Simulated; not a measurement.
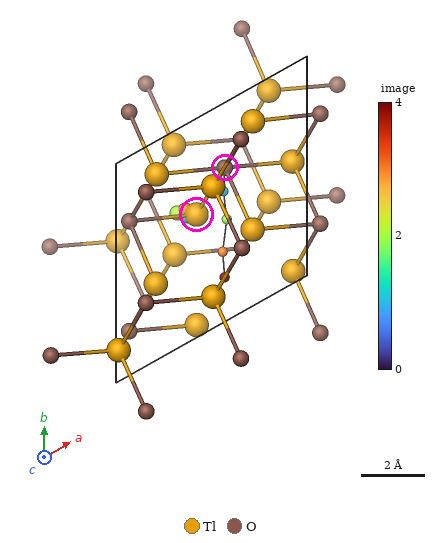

NEB run on a defect cell of composition Tl16O7 with an O vacancy (23 atoms in the cell). Images are numbered from 0 (start) to 4 (end). The start is drawn whole; smaller spheres mark the moving atoms (Tl, O) in the later images, joined by lines and coloured by the number of the image. Style: ball-and-stick. Shown: the reduced simulation cell (origin moved), along the c axis. The atoms that move most are ringed. Lengths and directions refer to the drawn axes. Bonds to atoms that aren't drawn are left out.

The calculation used DFT, PAW plane waves, PBE. Set-up: plane-wave cutoff 420 eV; k-point mesh 2 × 2 × 1; Fermi-Dirac smearing 0.1 eV; 3 movable images; climbing image; force threshold 0.05 eV/Å; iteration limit 40.

> Describe the path and its energy.

An O atom travels furthest, 3.55 Å from end to end, along −b, on a path that bends up to 0.19 Å away from the straight line. At the highest image its nearest neighbour (Tl) is 2.34 Å away, against 2.54 Å at the start, and the surrounding atoms stand up to 0.69 Å off the mean of their end positions. The two ends have the same energy, and the highest point, image 2, lies 0.43 eV above the start. The band converged in 17 iterations. The largest component of the band force went from 6.4 to 0.023 eV/Å. The climbing image converged on the top of the path. Its curvatures weren't checked.

Limits of the set-up: the k-point mesh is coarse for a cell with partly filled bands; the periodic images lie only 7.1 Å apart, so the values are limited by the cell's size.

Cost: 8.4 min on 4 threads of Arm Neoverse V1, on a shared host, peak memory 2.5 GiB.
